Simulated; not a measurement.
BP: several calculations on one system

**1. Vibrations**

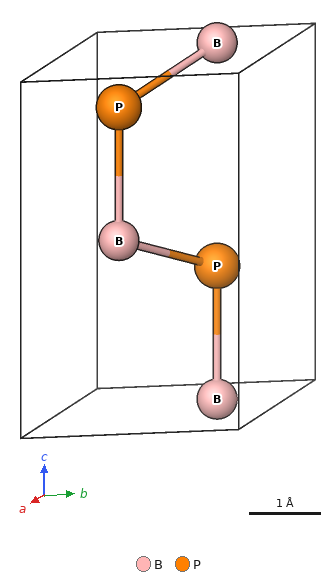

Phonons of crystalline BP relaxed at 3 GPa, at the zone centre. The picture is a ball-and-stick view of the cell of the calculation, seen slightly off an axis.

Method: DFT LDA, scalar-relativistic, plane waves, PAW. Set-up: plane-wave cutoff 420 eV; k-point mesh 12 × 12 × 6; occupations fixed; target pressure 3 GPa; no spin polarisation.

Frequencies are those without the non-analytic (LO–TO) term.

Question: List the optical modes.

Answer: The calculation's cell holds 4 atoms, so there are 9 optical modes, in 6 levels. The optical modes span 2E₂ + 2B₁ + A₁ + E₁. No level is unstable.

```json
{"level": "1", "symmetry": "E₂", "frequency (cm⁻¹)": "212", "activity": "Raman-active"}
{"level": "2", "symmetry": "B₁", "frequency (cm⁻¹)": "528", "activity": "silent"}
{"level": "3", "symmetry": "B₁", "frequency (cm⁻¹)": "789", "activity": "silent"}
{"level": "4", "symmetry": "E₂", "frequency (cm⁻¹)": "795", "activity": "Raman-active"}
{"level": "5", "symmetry": "A₁", "frequency (cm⁻¹)": "821", "activity": "infrared- and Raman-active"}
{"level": "6", "symmetry": "E₁", "frequency (cm⁻¹)": "831", "activity": "infrared- and Raman-active"}
```

The displacement patterns (one member of each degenerate set):

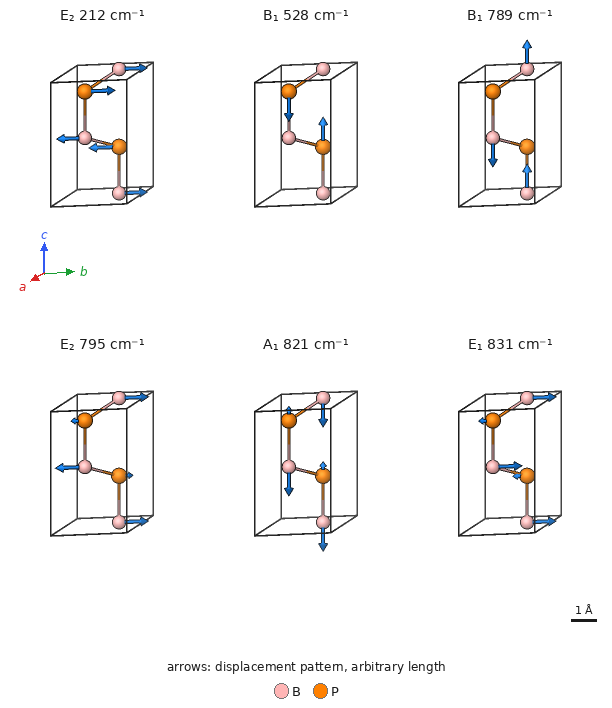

**2. One mode**

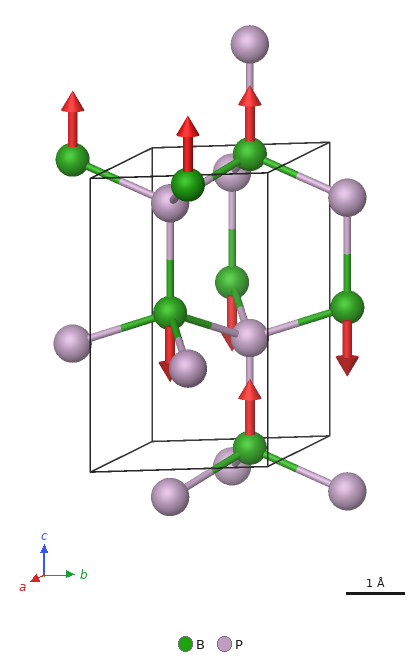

One vibrational mode of solid BP relaxed at 8 GPa at the zone centre. The red arrows give the relative displacements of the atoms. A ball-and-stick model of the cell of the calculation, seen slightly off an axis.

Level of theory: DFT LDA, scalar-relativistic, plane waves, PAW.

Input file:
```yaml
crystal:
  lattice:
    - [3.113791668, 0.0, 0.0]
    - [-1.556895834, 2.6966226866, 0.0]
    - [0.0, 0.0, 5.1704183772]
  atoms:
    - { symbol: B, position: [0.6666666667, 0.3333333333, 0.5006221136] }
    - { symbol: B, position: [0.3333333333, 0.6666666667, 0.0006221136] }
    - { symbol: P, position: [0.6666666667, 0.3333333333, 0.8743778864] }
    - { symbol: P, position: [0.3333333333, 0.6666666667, 0.3743778864] }
basis:
  ecutwfc: 420
kpoints:
  mp_grid: { grid: [12, 12, 8] }
hamiltonian:
  xc: lda
scf:
  occupations: { method: fixed }
output:
  eigenvalues: true
phonons:
  method: dfpt
  dielectric: true
  rigid_motions: translations
  eigenvectors: true
```

Launched with:
```bash
dft run input.yaml --threads 1 --pin off --max-ram 3072MiB --backend cpu --events-out ev --progress --plain --runs-dir out
```

Frequencies are those without the non-analytic (LO–TO) term.

Give the symmetry, activity and frequency of this mode.

Answer. This is the B₁ mode at 813 cm⁻¹, optical level 3 of 6, counted from below, silent by symmetry (neither infrared- nor Raman-active). The P atoms hardly move; all motion is along c; atoms of one kind move against one another, with no net shift of their sublattice; it stretches the B–P bonds (1.93 Å).

**3. Softest mode**

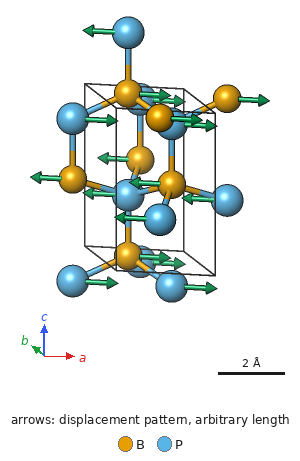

The lowest optical mode of solid BP relaxed at 15 GPa, space group P6₃mc (No. 186), at the zone centre. Displacements are drawn as green arrows; their common scale and sign are arbitrary. The picture is a ball-and-stick view of the cell of the calculation, seen slightly off an axis.

Theory: DFT LDA, scalar-relativistic, plane waves, PAW.

Input
```yaml
crystal:
  lattice:
    - [3.0800971702, 0.0, 0.0]
    - [-1.5400485851, 2.6674423955, 0.0]
    - [0.0, 0.0, 5.1170832913]
  atoms:
    - { symbol: B, position: [0.6666666667, 0.3333333333, 0.5007406378] }
    - { symbol: B, position: [0.3333333333, 0.6666666667, 0.0007406378] }
    - { symbol: P, position: [0.6666666667, 0.3333333333, 0.8742593622] }
    - { symbol: P, position: [0.3333333333, 0.6666666667, 0.3742593622] }
basis:
  ecutwfc: 420
kpoints:
  mp_grid: { grid: [12, 12, 8] }
hamiltonian:
  xc: lda
scf:
  occupations: { method: fixed }
output:
  eigenvalues: true
phonons:
  method: dfpt
  dielectric: true
  rigid_motions: translations
  eigenvectors: true
```

Run as
```bash
dft run input.yaml --threads 1 --pin off --max-ram 3072MiB --backend cpu --events-out ev --progress --plain --runs-dir out
```

Frequencies are those without the non-analytic (LO–TO) term.

Is the structure stable against all modes at this point?

Answer. Yes: this softest mode has a real frequency, and so have all others here. That speaks for this wave vector alone: the rest of the zone wasn't checked in this run. This is the E₂ mode (doubly degenerate; one member of the set is drawn) at 207 cm⁻¹, the lowest optical level, Raman-active by symmetry. All motion is along a; atoms of one kind move against one another, with no net shift of any sublattice; it mainly bends the B–P bonds; the kinetic energy is shared as P 76 %, B 24 %.

Time and hardware: 3 timed runs behind this (LDA phonon) needed 98 s to 2.4 min of wall time each, on one thread of Intel Xeon Platinum 8488C (Sapphire Rapids). The hosts were shared, and the program was a development build.
